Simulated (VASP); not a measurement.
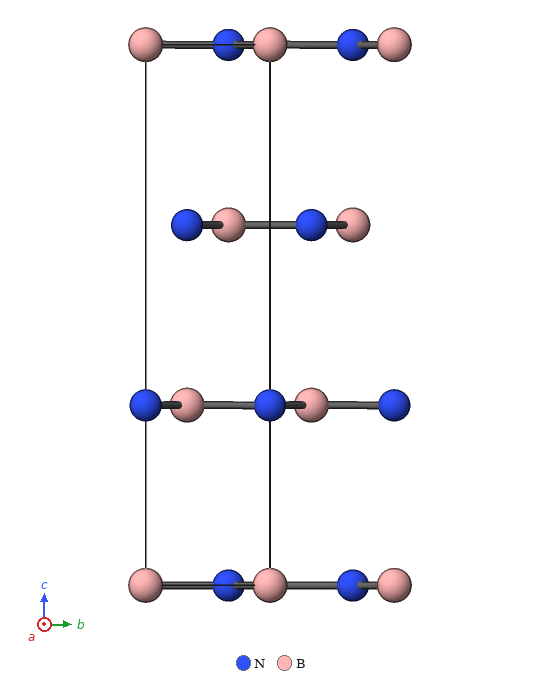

Projection along an edge of the hexagonal mesh, stacking direction c upwards. Every atom sits on one of the three columns of the mesh; call them A, B, C in the order in which they first turn up. The sequence starts with the first layer at or above the cell's origin.

The compound is BN, taken as coordinates from a relaxation with VASP Kohn-Sham DFT of a periodic cell, BLYP with D4, VASP PAW PBE potentials, recommended (VASP 6.6.1).

Give the sequence of layers in one repeat, with element and column.

Answer. B(A)+N(B) – N(A)+B(C) – B(B)+N(C) (three layers in 9.44 Å).

How are the N layers alone stacked?

Answer. N layers alone: BAC, the cubic type.

Which positions between or in the N layers do the other atoms fill?

Answer. B: three in-plane triangular sites, counted in one hexagonal cell. Three of the three gaps between N layers are empty.

Heights of the layers:

| layer | atoms (column) | height (Å) | to next (Å) |
| --- | --- | --- | --- |
| 1 | B(A)+N(B) | 0.00 | 3.14 |
| 2 | N(A)+B(C) | 3.14 | 3.15 |
| 3 | B(B)+N(C) | 6.28 | 3.15 |

Time and hardware: the BLYP+D4 cell relaxation behind this (2 atoms in its input) took 3.1 min on one MPI rank of AMD EPYC 9R45 (Zen 5). Launch command: `mpirun -np 1 vasp_std > vasp.out`. The host was shared with other jobs, which can slow a run.
